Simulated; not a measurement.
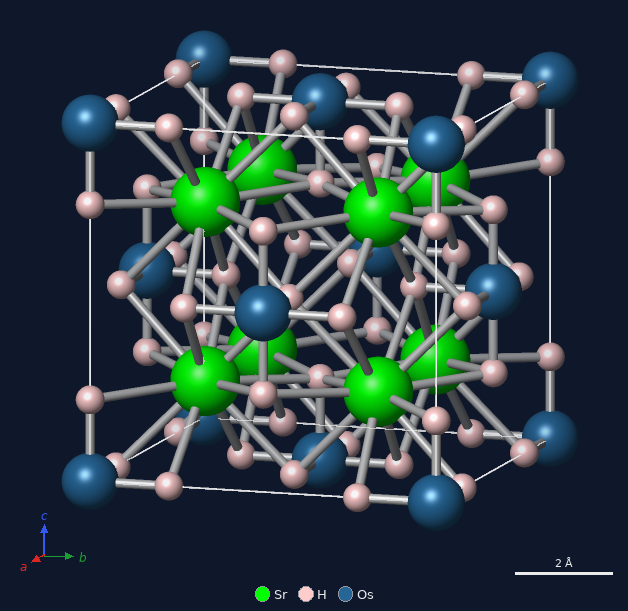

An orthographic ball-and-stick view of the structure, slightly off an axis. The conventional unit cell is outlined; an atom on or near a face, edge or corner is repeated at each equivalent position.

Its composition is Sr$_{2}$H$_{6}$Os. Symmetry: Fm-3m (No. 225), face-centred cubic lattice. The cell comprises 4 formula units: 8 Sr, 24 H, 4 Os. The Sr atoms are each bonded to twelve H at about 2.7 Å. Around each H lie four Sr and one Os in a distorted square pyramidal arrangement (about 2.7 Å to Sr, 1.7 Å to Os). The coordination shell of Os holds six H in an octahedral arrangement at about 1.7 Å. The bonds build a three-dimensional framework.

The cell started as a structure listed in the Materials Project. Earlier steps of the study may have refined or changed the cell and positions. A calculation with the program used it as input.

Cost: the r2SCAN+rVV10 single point behind this (9 atoms in its input) needed 3.8 s of wall time on 4 threads of Arm Neoverse V2, with a peak memory of 0.82 GiB. The host was shared, and the program was a development build.
